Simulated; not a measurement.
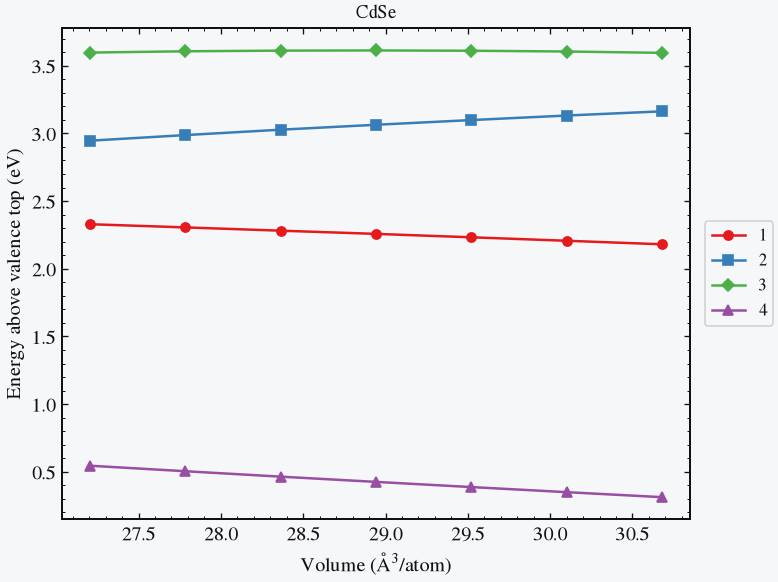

Lowest conduction level at each named k point, counted from the valence-band top at Γ. The curves are numbered.

System: zincblende CdSe, space group F-43m, 2 atoms in the primitive cell. The cell is scaled uniformly. Computed with an electronic-structure code: PBEsol with D3(BJ)+ATM dispersion, all-electron LAPW, no spin polarisation, no spin-orbit coupling, 8×8×8 k mesh, Gaussian smearing of 0.1 eV.

Which curve belongs to which k point: K, L, X and Γ?

Answer. 1 is L; 2 is X; 3 is K; 4 is Γ. Γ falls by 0.24 eV, L falls by 0.15 eV, X rises by 0.21 eV and K stays within 0.02 eV.

Which of these conduction levels is lowest, and does that change?

Answer. The lowest is the one at Γ, over the whole range, so among these points the gap stays direct.

Spin-orbit coupling is left out, which matters for Se. LDA, GGA and most meta-GGA functionals understate gaps. The usual form of CdSe is wurtzite, though both occur.

Cost: 7 timed runs behind this (inputs of 2 atoms) took 10 to 17 s of wall time each (median 14 s), on one thread of AMD EPYC 7R13 (Zen 3). The hosts were shared with other jobs. The program was a development build.
